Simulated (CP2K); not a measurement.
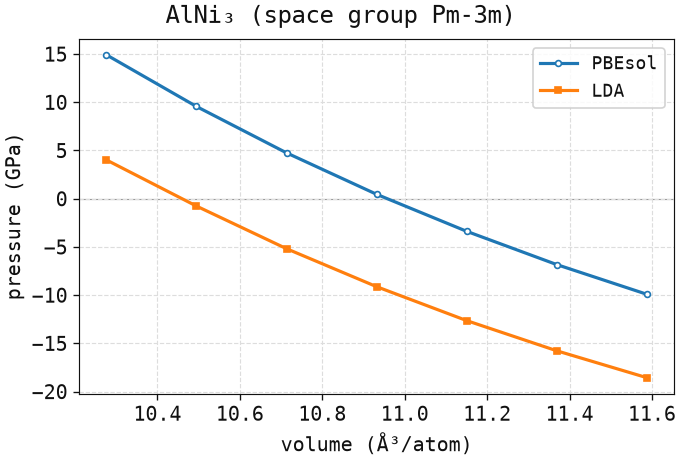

Caption: Pressure against volume, with one curve for each functional, for AlNi₃ (space group Pm-3m).

Settings that differ: PBEsol: potentials GTH-PBE-with-UZH-TZVP-basis (short-range-sets-on-d-metals), smearing width 0.0259 eV; LDA: potentials GTH-PADE-with-UZH-TZVP-basis (short-range-sets-on-d-metals), smearing width 0.01 eV.

The fitted equilibrium volumes, smallest first, are LDA 10.458, PBEsol 10.957 Å³/atom. The fitted bulk moduli, smallest first, are PBEsol 201.1, LDA 226.4 GPa. For PBEsol, the pressure falls from 14.92 GPa at volume 10.28 Å³/atom to −9.92 GPa at 11.59 Å³/atom, and changes sign near 10.96 Å³/atom. For LDA, the pressure falls from 4.02 GPa at volume 10.28 Å³/atom to −18.57 GPa at 11.59 Å³/atom, and changes sign near 10.46 Å³/atom.

Calculation (CP2K 2026.2): DFT in Gaussian orbitals with a plane-wave density, collinear spins; energies at scaled volumes of the given cell, shape and fractions fixed, counted from the fit's minimum, third-order Birch-Murnaghan fit. All runs: collinear spin.

```
       setting        value
        k mesh        8×8×8
   occupations  Fermi–Dirac
density cutoff      8163 eV
```

Wall-clock times with 4 atoms in the input: PBEsol equation of state, 23 min on 2 threads of Intel Xeon Platinum 8488C (Sapphire Rapids); LDA equation of state, 23 min on 2 threads of Intel Xeon Platinum 8259CL (Skylake/Cascade Lake). The times give a sense of scale, and aren't a controlled comparison. The hosts were shared, so the times are rough.
